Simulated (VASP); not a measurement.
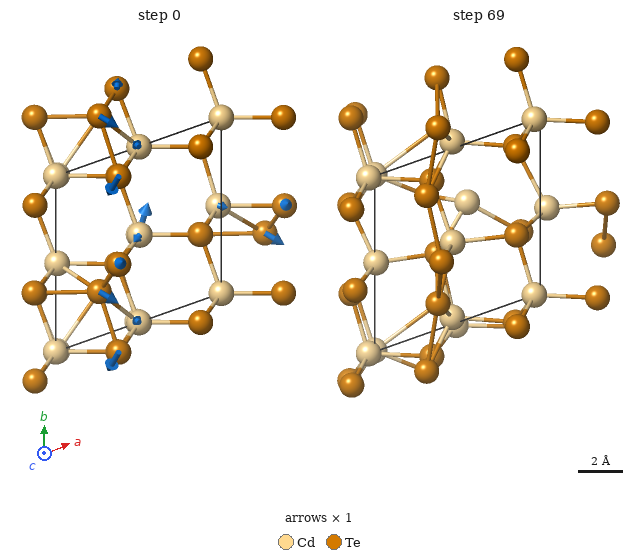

The structure of a defect cell of composition Cd₈Te₉ before (left) and after (right) a relaxation, at one scale. The blue arrows give the displacements, at their true length.

A ball-and-stick model of the cell of the calculation, reduced to other axes (origin shifted), seen along the c axis. Lengths and directions refer to the drawn axes.

The run lets the atoms move in a fixed cell.

Computed with VASP, Kohn-Sham DFT of a periodic cell, PBE, VASP PAW PBE potentials, recommended.

The input:
```
  PREC = Normal
  ENCUT = 450
  EDIFF = 1E-6
  ISMEAR = 0
  SIGMA = 0.01
  LREAL = Auto
  LASPH = True
  NELM = 80
  ALGO = Normal
  ISIF = 2
  LWAVE = False
  LCHARG = False
  GGA = PE
  IBRION = 2
  NSW = 70
  EDIFFG = -0.025
  ICORELEVEL = 1
  NELECT = 152.0
  ISYM = 0
```

Run as
```bash
cat potpaw_PBE.64/Cd/POTCAR potpaw_PBE.64/Te/POTCAR > POTCAR
mpirun -np 4 vasp_std > vasp.out
```

Question: What changed between the two?

Answer: The relaxation stopped without meeting its thresholds, so the last structure isn't shown to be converged. A Cd atom moves most: 1.80 Å along [1 3 0]. Largest moves by element: Cd 1.80 Å, Te 1.54 Å. The cell stays as it was. Some distances before and after: Cd–Te 2.907 → 4.480 Å, Te–Te 4.679 → 3.175 Å, Cd–Te 2.895 → 3.958 Å, Te–Te 3.009 → 3.865 Å. Near contacts open: Cd–Te (2.90 → 3.96 Å). Bond angles that change, for instance: Cd–Te–Te 176.7° → 74.1°, Cd–Te–Cd 91.0° → 133.3°, Cd–Te–Te 56.4° → 92.3°. The energy falls by 3.138 eV per cell of the calculation in 69 geometry steps. Largest force component: 2.2 eV/Å at the start, 0.12 eV/Å at the end. It ran on 4 threads of Intel(R) Xeon(R) 6975P-C (Granite Rapids), with other jobs on the host.

Cost: the PBE relaxation behind this (17 atoms in its input) lasted 49 min of wall time on 4 MPI ranks of Intel Xeon 6975P-C (Granite Rapids). The machine was shared, so the time is rough.
